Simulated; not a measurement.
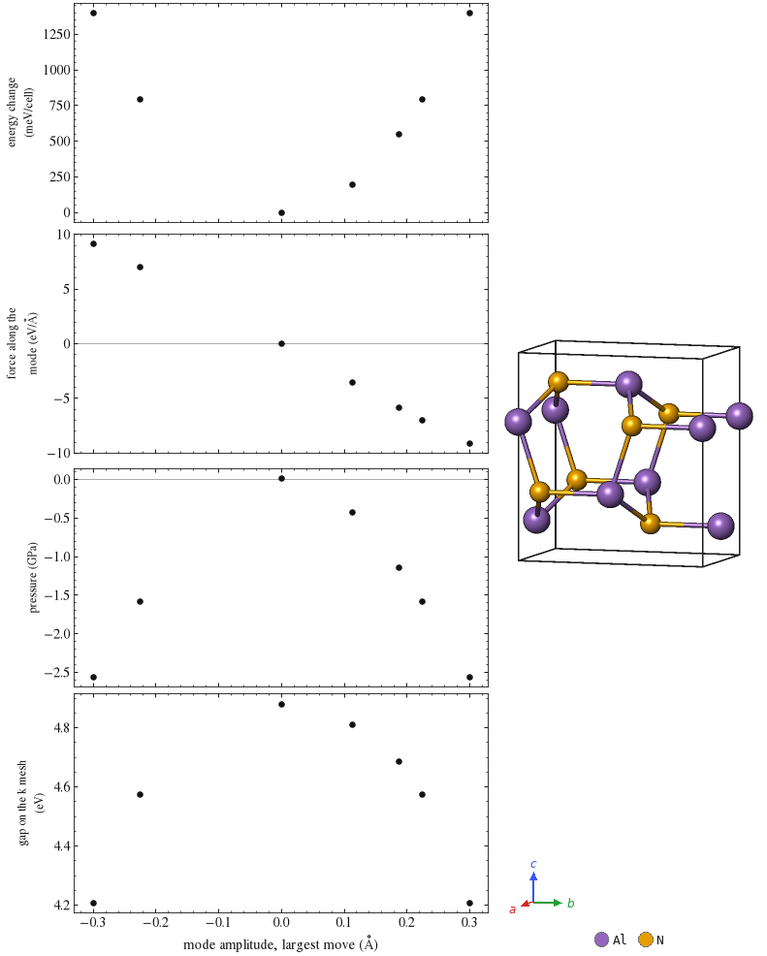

The picture above shows the energy change, force along the mode, pressure and gap on the k mesh against mode amplitude for AlN, space group P6_3mc (No. 186). The cell is drawn beside the plot.

Starting cell:
```
CELL_PARAMETERS angstrom
-3.10667 0.00000 0.00000
0.00000 0.00000 -4.97840
0.00000 -5.38090 0.00000
ATOMIC_POSITIONS crystal
Al 0.50000 0.99831 0.16667
Al 0.00000 0.99831 0.66667
Al 0.00000 0.49831 0.33333
Al 0.50000 0.49831 0.83333
N 0.50000 0.61669 0.16667
N 0.00000 0.61669 0.66667
N 0.00000 0.11669 0.33333
N 0.50000 0.11669 0.83333
```

Displacement pattern for amplitude 1 (x, y, z for each atom, in the order of the cell):
```tsv
atom	x	y	z
Al1	-1.00	0.00	0.00
Al2	1.00	0.00	0.00
Al3	-1.00	0.00	0.00
Al4	1.00	0.00	0.00
N5	-0.90	0.00	0.00
N6	0.90	0.00	0.00
N7	-0.90	0.00	0.00
N8	0.90	0.00	0.00
```

Computed with an electronic-structure code: a normal mode of the cell frozen into a crystal at growing amplitude, by plane-wave density functional theory with PAW datasets, free energies less that of the undisturbed cell, pressure positive in compression; scalar-relativistic. Level: r2SCAN, no spin polarisation.

- wave cutoff: 500 eV
- k mesh: 8×6×4
- occupations: Gaussian
- smearing width: 0.05 eV
- k shift: (0, 0, 0) (mesh steps)
- start: relaxed

The points at mode amplitude −0.225, −0.075, 0.15 and 0.3 follow from computed ones by symmetry.

The points at mode amplitude −0.1500 Å, −0.0750 Å, 0.0375 Å, 0.0750 Å, 0.1500 Å and 0.2625 Å are left out of the plot. What values does the calculation give there?

```csv
"mode amplitude, largest move (Å)",energy change (meV/cell),force along the mode (eV/Å),pressure (GPa),gap on the k mesh (eV)
-0.1500,351.6,4.7,-0.749,4.756
-0.0750,87.8,2.3,-0.186,4.849
0.0375,21.9,-1.2,-0.037,4.872
0.0750,87.8,-2.3,-0.186,4.849
0.1500,351.6,-4.7,-0.749,4.756
0.2625,1072.8,-8.1,-2.064,4.399
```

Time and hardware: 9 of the runs behind this (r2SCAN single point; inputs of 8 atoms) took 5.1 to 6.5 s of wall time each (median 5.5 s), on 2 threads of Intel Xeon 6975P-C (Granite Rapids). Launch command: `dft run input.yaml --threads 2 --pin off --max-ram 5120MiB --backend cpu --events-out ev --progress --plain --runs-dir out`. The hosts were shared with other jobs. The program was a development build.
